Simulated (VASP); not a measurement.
**Geometry relaxation of BaSi₂ (part 1 of 4)**

System: BaSi₂ (24 atoms in the cell).
Method: Kohn-Sham DFT of a periodic cell, PBEsol, VASP PAW PBE potentials, minimal (VASP 6.6.1).

The structure derives from an entry of the Crystallography Open Database. The run did not end well.

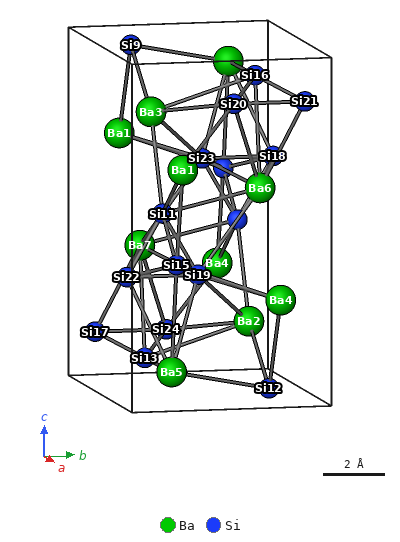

Figure 1. The input geometry (ball-and-stick view of the cell of the calculation, seen slightly off an axis; atoms are numbered from 1 in the order of the input).

### Outcome

- outcome: stopped at the time limit
- space group (tolerance 0.01 Å): Pnma (62)
- hardware: 1 thread of Intel Xeon (Granite Rapids), 64 GiB of memory available, shared host
- wall time: 3.4 h

### Diagnosis

The run was cut off by its time limit, so the output is incomplete.

### INCAR
```
SYSTEM = BaSi2
PREC = Accurate
ENCUT = 580
EDIFF = 1E-7
ISMEAR = 0
SIGMA = 0.02
LREAL = .FALSE.
LASPH = .TRUE.
NELM = 80
ALGO = Fast
ISIF = 3
LWAVE = .FALSE.
LCHARG = .FALSE.
GGA = PS
IBRION = 2
NSW = 90
EDIFFG = -0.005
```

### KPOINTS
```
Automatic mesh
0
G
  4 4 2
  0 0 0
```

### POSCAR
```
BaSi2
1.0
    8.9326000000      0.0000000000      0.0000000000
    0.0000000000      6.7262000000      0.0000000000
    0.0000000000      0.0000000000     11.5335000000
Ba Si
8 16
Direct
    0.0146200000      0.2500000000      0.6930000000
    0.4853800000      0.7500000000      0.1930000000
    0.5146200000      0.2500000000      0.8070000000
    0.9853800000      0.7500000000      0.3070000000
    0.8387100000      0.2500000000      0.0946600000
    0.6612900000      0.7500000000      0.5946600000
    0.3387100000      0.2500000000      0.4053400000
    0.1612900000      0.7500000000      0.9053400000
    0.1967600000      0.2500000000      0.9654800000
    0.3032400000      0.7500000000      0.4654800000
    0.6967600000      0.2500000000      0.5345200000
    0.8032400000      0.7500000000      0.0345200000
    0.4166200000      0.2500000000      0.0901100000
    0.0833800000      0.7500000000      0.5901100000
    0.9166200000      0.2500000000      0.4098900000
    0.5833800000      0.7500000000      0.9098900000
    0.1937500000      0.0719300000      0.1450500000
    0.3062500000      0.9280700000      0.6450500000
    0.6937500000      0.4280700000      0.3549500000
    0.8062500000      0.5719300000      0.8549500000
    0.8062500000      0.9280700000      0.8549500000
    0.6937500000      0.0719300000      0.3549500000
    0.3062500000      0.5719300000      0.6450500000
    0.1937500000      0.4280700000      0.1450500000
```

Launch command:
```bash
cat potpaw_PBE.64/Ba_sv/POTCAR potpaw_PBE.64/Si/POTCAR > POTCAR
mpirun -np 1 vasp_std > vasp.out
```

### OSZICAR
```
N       E                     dE             d eps       ncg     rms          rms(c)
DAV:   1     0.894211685623E+03    0.89421E+03   -0.62198E+04  3096   0.154E+03
DAV:   2    -0.293951766663E+02   -0.92361E+03   -0.89665E+03  4196   0.261E+02
DAV:   3    -0.118779959685E+03   -0.89385E+02   -0.87988E+02  3776   0.797E+01
DAV:   4    -0.121670695073E+03   -0.28907E+01   -0.28806E+01  4472   0.136E+01
DAV:   5    -0.121764522835E+03   -0.93828E-01   -0.93763E-01  4008   0.233E+00    0.152E+01
RMM:   6    -0.118200790788E+03    0.35637E+01   -0.10068E+01  3096   0.451E+00    0.935E+00
RMM:   7    -0.118255619859E+03   -0.54829E-01   -0.80453E+00  3361   0.435E+00    0.296E+00
RMM:   8    -0.118189609193E+03    0.66011E-01   -0.25466E+00  3106   0.308E+00    0.119E+00
RMM:   9    -0.118170396054E+03    0.19213E-01   -0.65407E-01  3686   0.135E+00    0.525E-01
RMM:  10    -0.118180475538E+03   -0.10079E-01   -0.15566E-01  4426   0.676E-01    0.475E-01
RMM:  11    -0.118161971018E+03    0.18505E-01   -0.94960E-02  3376   0.487E-01    0.301E-01
RMM:  12    -0.118163911696E+03   -0.19407E-02   -0.23609E-02  4155   0.285E-01    0.113E-01
RMM:  13    -0.118164294130E+03   -0.38243E-03   -0.34925E-03  5151   0.104E-01    0.163E-01
RMM:  14    -0.118164342159E+03   -0.48029E-04   -0.82335E-04  5079   0.547E-02    0.126E-01
RMM:  15    -0.118164218837E+03    0.12332E-03   -0.75537E-04  4326   0.544E-02    0.760E-02
RMM:  16    -0.118164240574E+03   -0.21738E-04   -0.29564E-04  5032   0.341E-02    0.471E-02
RMM:  17    -0.118164247660E+03   -0.70851E-05   -0.67693E-05  5277   0.156E-02    0.460E-02
RMM:  18    -0.118164249528E+03   -0.18681E-05   -0.21143E-05  5163   0.820E-03    0.468E-02
RMM:  19    -0.118164250285E+03   -0.75789E-06   -0.69308E-06  4509   0.480E-03    0.468E-02
RMM:  20    -0.118164250014E+03    0.27146E-06   -0.35096E-06  4453   0.345E-03    0.439E-02
RMM:  21    -0.118164250354E+03   -0.33975E-06   -0.19456E-05  5192   0.101E-02    0.232E-02
RMM:  22    -0.118164248074E+03    0.22800E-05   -0.33165E-06  4286   0.418E-03    0.185E-02
RMM:  23    -0.118164247170E+03    0.90334E-06   -0.16433E-06  4096   0.271E-03    0.159E-02
RMM:  24    -0.118164247265E+03   -0.94141E-07   -0.19950E-07  2157   0.126E-03
   1 F= -.11816425E+03 E0= -.11816425E+03  d E =-.118164E+03
       N       E                     dE             d eps       ncg     rms          rms(c)
DAV:   1    -0.118445162822E+03   -0.28092E+00   -0.75789E+00  3568   0.838E+00    0.237E+00
RMM:   2    -0.118262483645E+03    0.18268E+00   -0.31349E-01  3489   0.168E+00    0.117E+00
RMM:   3    -0.118211125883E+03    0.51358E-01   -0.34842E-01  3527   0.150E+00    0.278E-01
RMM:   4    -0.118214651861E+03   -0.35260E-02   -0.26178E-02  4037   0.433E-01    0.228E-01
RMM:   5    -0.118215514476E+03   -0.86262E-03   -0.64529E-03  4541   0.175E-01    0.188E-01
RMM:   6    -0.118216063560E+03   -0.54908E-03   -0.11405E-03  4586   0.726E-02    0.664E-02
RMM:   7    -0.118216253128E+03   -0.18957E-03   -0.47732E-04  4289   0.568E-02    0.311E-02
RMM:   8    -0.118216245590E+03    0.75378E-05   -0.14873E-04  4292   0.295E-02    0.187E-02
RMM:   9    -0.118216252059E+03   -0.64692E-05   -0.41239E-05  5049   0.154E-02    0.153E-02
RMM:  10    -0.118216252932E+03   -0.87279E-06   -0.13977E-05  5046   0.801E-03    0.819E-03
RMM:  11    -0.118216253632E+03   -0.69954E-06   -0.58198E-06  4647   0.559E-03    0.157E-03
RMM:  12    -0.118216253975E+03   -0.34296E-06   -0.15420E-06  3738   0.332E-03    0.180E-03
RMM:  13    -0.118216254133E+03   -0.15807E-06   -0.13704E-06  3535   0.232E-03    0.476E-04
RMM:  14    -0.118216254101E+03    0.32058E-07   -0.97925E-08  2297   0.142E-03
   2 F= -.11821625E+03 E0= -.11821625E+03  d E =-.520068E-01
       N       E                     dE             d eps       ncg     rms          rms(c)
DAV:   1    -0.118226013744E+03   -0.97596E-02   -0.27488E-01  3696   0.160E+00    0.454E-01
RMM:   2    -0.118219335985E+03    0.66778E-02   -0.11441E-02  3500   0.324E-01    0.224E-01
RMM:   3    -0.118217455550E+03    0.18804E-02   -0.12738E-02  3562   0.288E-01    0.533E-02
RMM:   4    -0.118217603493E+03   -0.14794E-03   -0.10132E-03  4062   0.838E-02    0.433E-02
RMM:   5    -0.118217641567E+03   -0.38074E-04   -0.24914E-04  4525   0.342E-02    0.353E-02
RMM:   6    -0.118217672334E+03   -0.30766E-04   -0.46328E-05  4622   0.141E-02    0.130E-02
RMM:   7    -0.118217689048E+03   -0.16714E-04   -0.17718E-05  4342   0.108E-02    0.571E-03
RMM:   8    -0.118217688089E+03    0.95877E-06   -0.54810E-06  4369   0.545E-03    0.322E-03
RMM:   9    -0.118217688815E+03   -0.72628E-06   -0.54202E-07  3131   0.276E-03    0.257E-03
RMM:  10    -0.118217689381E+03   -0.56564E-06   -0.11761E-06  3265   0.231E-03    0.121E-03
RMM:  11    -0.118217689200E+03    0.18154E-06    0.23720E-07  1958   0.126E-03    0.586E-04
RMM:  12    -0.118217689308E+03   -0.10811E-06   -0.82130E-07  2987   0.146E-03    0.383E-04
RMM:  13    -0.118217689315E+03   -0.69149E-08    0.24268E-07  1557   0.926E-04
   3 F= -.11821769E+03 E0= -.11821769E+03  d E =-.534421E-01
       N       E                     dE             d eps       ncg     rms          rms(c)
DAV:   1    -0.118238546809E+03   -0.20858E-01   -0.12477E+00  3408   0.281E+00    0.747E-01
RMM:   2    -0.118231476612E+03    0.70702E-02   -0.73691E-02  3102   0.751E-01    0.243E-01
RMM:   3    -0.118229610290E+03    0.18663E-02   -0.18575E-02  3253   0.356E-01    0.127E-01
RMM:   4    -0.118229823951E+03   -0.21366E-03   -0.27860E-03  4050   0.137E-01    0.102E-01
RMM:   5    -0.118229939602E+03   -0.11565E-03   -0.83762E-04  3704   0.705E-02    0.459E-02
RMM:   6    -0.118229878846E+03    0.60755E-04   -0.27129E-04  3538   0.368E-02    0.172E-02
RMM:   7    -0.118229892659E+03   -0.13812E-04   -0.12976E-04  4657   0.205E-02    0.601E-03
RMM:   8    -0.118229890686E+03    0.19731E-05   -0.31072E-05  4533   0.111E-02    0.614E-03
RMM:   9    -0.118229892288E+03   -0.16026E-05   -0.16204E-05  4727   0.640E-03    0.631E-03
RMM:  10    -0.118229892749E+03   -0.46089E-06   -0.44509E-06  4304   0.370E-03    0.335E-03
RMM:  11    -0.118229892768E+03   -0.18858E-07   -0.57547E-07  2657   0.207E-03
   4 F= -.11822989E+03 E0= -.11822989E+03  d E =-.122035E-01
       N       E                     dE             d eps       ncg     rms          rms(c)
DAV:   1    -0.118231305045E+03   -0.14123E-02   -0.59459E-02  3420   0.613E-01    0.163E-01
RMM:   2    -0.118230997815E+03    0.30723E-03   -0.34714E-03  3104   0.164E-01    0.529E-02
RMM:   3    -0.118230916506E+03    0.81308E-04   -0.87719E-04  3255   0.778E-02    0.259E-02
RMM:   4    -0.118230922484E+03   -0.59773E-05   -0.12908E-04  4003   0.297E-02    0.209E-02
RMM:   5    -0.118230919490E+03    0.29940E-05   -0.38373E-05  3637   0.152E-02    0.846E-03
RMM:   6    -0.118230919628E+03   -0.13876E-06   -0.11398E-05  3540   0.760E-03    0.340E-03
RMM:   7    -0.118230919543E+03    0.85186E-07   -0.54807E-06  4052   0.425E-03    0.115E-03
RMM:   8    -0.118230919614E+03   -0.71180E-07   -0.13097E-06  3339   0.227E-03    0.126E-03
RMM:   9    -0.118230919625E+03   -0.10961E-07   -0.56309E-08  2136   0.128E-03
   5 F= -.11823092E+03 E0= -.11823092E+03  d E =-.132303E-01
       N       E                     dE             d eps       ncg     rms          rms(c)
DAV:   1    -0.118231834166E+03   -0.91455E-03   -0.54233E-02  3300   0.576E-01    0.655E-02
RMM:   2    -0.118231927664E+03   -0.93498E-04   -0.17422E-03  3220   0.123E-01    0.253E-02
RMM:   3    -0.118231934511E+03   -0.68474E-05   -0.33744E-04  4654   0.490E-02    0.140E-02
RMM:   4    -0.118231935857E+03   -0.13455E-05   -0.67335E-05  5151   0.194E-02    0.421E-03
RMM:   5    -0.118231937323E+03   -0.14663E-05   -0.19469E-05  5147   0.927E-03    0.175E-03
RMM:   6    -0.118231937901E+03   -0.57798E-06   -0.54251E-06  4258   0.511E-03    0.136E-03
RMM:   7    -0.118231938093E+03   -0.19183E-06   -0.22912E-06  3825   0.350E-03    0.522E-04
RMM:   8    -0.118231938181E+03   -0.87904E-07   -0.10281E-06  3464   0.244E-03    0.386E-04
RMM:   9    -0.118231938237E+03   -0.56047E-07   -0.67387E-07  3165   0.191E-03
   6 F= -.11823194E+03 E0= -.11823194E+03  d E =-.101861E-02
       N       E                     dE             d eps       ncg     rms          rms(c)
DAV:   1    -0.118232369265E+03   -0.43108E-03   -0.48801E-01  3204   0.173E+00    0.196E-01
RMM:   2    -0.118233214085E+03   -0.84482E-03   -0.15696E-02  3225   0.370E-01    0.759E-02
RMM:   3    -0.118233279415E+03   -0.65330E-04   -0.30601E-03  4663   0.147E-01    0.422E-02
RMM:   4    -0.118233293735E+03   -0.14320E-04   -0.61269E-04  5150   0.583E-02    0.126E-02
RMM:   5    -0.118233307731E+03   -0.13996E-04   -0.17897E-04  5171   0.281E-02    0.521E-03
RMM:   6    -0.118233313898E+03   -0.61673E-05   -0.56673E-05  5205   0.156E-02    0.430E-03
RMM:   7    -0.118233315946E+03   -0.20476E-05   -0.20631E-05  5006   0.916E-03    0.195E-03
RMM:   8    -0.118233316783E+03   -0.83699E-06   -0.79554E-06  4121   0.568E-03    0.708E-04
RMM:   9    -0.118233317099E+03   -0.31616E-06   -0.32096E-06  3814   0.389E-03    0.640E-04
RMM:  10    -0.118233317239E+03   -0.13956E-06   -0.15567E-06  3679   0.289E-03    0.479E-04
RMM:  11    -0.118233317306E+03   -0.67107E-07   -0.77814E-07  3391   0.222E-03
   7 F= -.11823332E+03 E0= -.11823332E+03  d E =-.239768E-02
       N       E                     dE             d eps       ncg     rms          rms(c)
DAV:   1    -0.118233974142E+03   -0.65690E-03   -0.37389E-02  3400   0.478E-01    0.520E-02
RMM:   2    -0.118234011695E+03   -0.37553E-04   -0.11168E-03  3400   0.978E-02    0.227E-02
RMM:   3    -0.118234012105E+03   -0.41036E-06   -0.24860E-04  4733   0.403E-02    0.114E-02
RMM:   4    -0.118234013679E+03   -0.15734E-05   -0.49123E-05  5116   0.165E-02    0.384E-03
RMM:   5    -0.118234015190E+03   -0.15109E-05   -0.14698E-05  5112   0.808E-03    0.187E-03
RMM:   6    -0.118234015753E+03   -0.56388E-06   -0.38757E-06  4022   0.456E-03    0.119E-03
RMM:   7    -0.118234016002E+03   -0.24884E-06   -0.19604E-06  3914   0.321E-03    0.438E-04
RMM:   8    -0.118234016087E+03   -0.84817E-07   -0.67867E-07  3369   0.221E-03
   8 F= -.11823402E+03 E0= -.11823402E+03  d E =-.698781E-03
       N       E                     dE             d eps       ncg     rms          rms(c)
DAV:   1    -0.118234831955E+03   -0.81595E-03   -0.33697E-01  3168   0.143E+00    0.157E-01
RMM:   2    -0.118235168208E+03   -0.33625E-03   -0.10018E-02  3393   0.293E-01    0.684E-02
RMM:   3    -0.118235170867E+03   -0.26592E-05   -0.22257E-03  4726   0.121E-01    0.341E-02
RMM:   4    -0.118235182082E+03   -0.11215E-04   -0.43581E-04  5126   0.492E-02    0.115E-02
RMM:   5    -0.118235194457E+03   -0.12376E-04   -0.13103E-04  5182   0.242E-02    0.558E-03
RMM:   6    -0.118235199440E+03   -0.49830E-05   -0.41184E-05  5164   0.137E-02    0.378E-03
RMM:   7    -0.118235201276E+03   -0.18355E-05   -0.15761E-05  5017   0.791E-03    0.138E-03
RMM:   8    -0.118235201948E+03   -0.67204E-06   -0.53650E-06  3744   0.489E-03    0.714E-04
RMM:   9    -0.118235202200E+03   -0.25197E-06   -0.27742E-06  4127   0.357E-03    0.615E-04
RMM:  10    -0.118235202294E+03   -0.93609E-07   -0.94574E-07  3395   0.255E-03
   9 F= -.11823520E+03 E0= -.11823520E+03  d E =-.188499E-02
       N       E                     dE             d eps       ncg     rms          rms(c)
DAV:   1    -0.118235237894E+03   -0.35694E-04   -0.50195E-02  3370   0.554E-01    0.607E-02
RMM:   2    -0.118235288274E+03   -0.50380E-04   -0.15010E-03  3415   0.113E-01    0.265E-02
RMM:   3    -0.118235289063E+03   -0.78945E-06   -0.33712E-04  4753   0.469E-02    0.133E-02
RMM:   4    -0.118235291135E+03   -0.20718E-05   -0.66204E-05  5138   0.191E-02    0.443E-03
RMM:   5    -0.118235293155E+03   -0.20195E-05   -0.19931E-05  5102   0.940E-03    0.214E-03
RMM:   6    -0.118235293957E+03   -0.80221E-06   -0.58788E-06  4399   0.536E-03    0.140E-03
RMM:   7    -0.118235294239E+03   -0.28215E-06   -0.20792E-06  3718   0.348E-03    0.505E-04
RMM:   8    -0.118235294397E+03   -0.15760E-06   -0.13357E-06  3666   0.258E-03    0.337E-04
RMM:   9    -0.118235294422E+03   -0.25102E-07   -0.44861E-07  3000   0.193E-03
  10 F= -.11823529E+03 E0= -.11823529E+03  d E =-.197712E-02
       N       E                     dE             d eps       ncg     rms          rms(c)
DAV:   1    -0.118235855048E+03   -0.56065E-03   -0.50617E-02  3204   0.571E-01    0.607E-02
RMM:   2    -0.118235922542E+03   -0.67495E-04   -0.15071E-03  3348   0.116E-01    0.256E-02
RMM:   3    -0.118235929268E+03   -0.67255E-05   -0.33790E-04  4635   0.481E-02    0.145E-02
RMM:   4    -0.118235929406E+03   -0.13778E-06   -0.55286E-05  5117   0.176E-02    0.516E-03
RMM:   5    -0.118235929975E+03   -0.56962E-06   -0.16709E-05  5089   0.882E-03    0.174E-03
RMM:   6    -0.118235930348E+03   -0.37310E-06   -0.52631E-06  4421   0.492E-03    0.124E-03
RMM:   7    -0.118235930375E+03   -0.26464E-07   -0.16785E-06  3557   0.316E-03    0.498E-04
RMM:   8    -0.118235930433E+03   -0.58733E-07   -0.11186E-06  3571   0.235E-03    0.351E-04
RMM:   9    -0.118235930454E+03   -0.20084E-07   -0.37260E-07  2673   0.172E-03
  11 F= -.11823593E+03 E0= -.11823593E+03  d E =-.636032E-03
       N       E                     dE             d eps       ncg     rms          rms(c)
DAV:   1    -0.118236206782E+03   -0.27635E-03   -0.45573E-01  3096   0.171E+00    0.182E-01
RMM:   2    -0.118236814344E+03   -0.60756E-03   -0.13533E-02  3346   0.349E-01    0.768E-02
RMM:   3    -0.118236877614E+03   -0.63269E-04   -0.30354E-03  4609   0.144E-01    0.434E-02
RMM:   4    -0.118236886503E+03   -0.88895E-05   -0.50120E-04  5117   0.531E-02    0.157E-02
RMM:   5    -0.118236895268E+03   -0.87649E-05   -0.14978E-04  5132   0.264E-02    0.522E-03
```

### Parts of OUTCAR
```
SYSTEM = BaSi2
   PREC = Accurate
   ENCUT = 580
   EDIFF = 1E-7
   ISMEAR = 0
   LREAL = .FALSE.
   LASPH = .TRUE.
   NELM = 80
   ISIF = 3
   GGA = PS
   IBRION = 2
   NSW = 90
   EDIFFG = -0.005
```
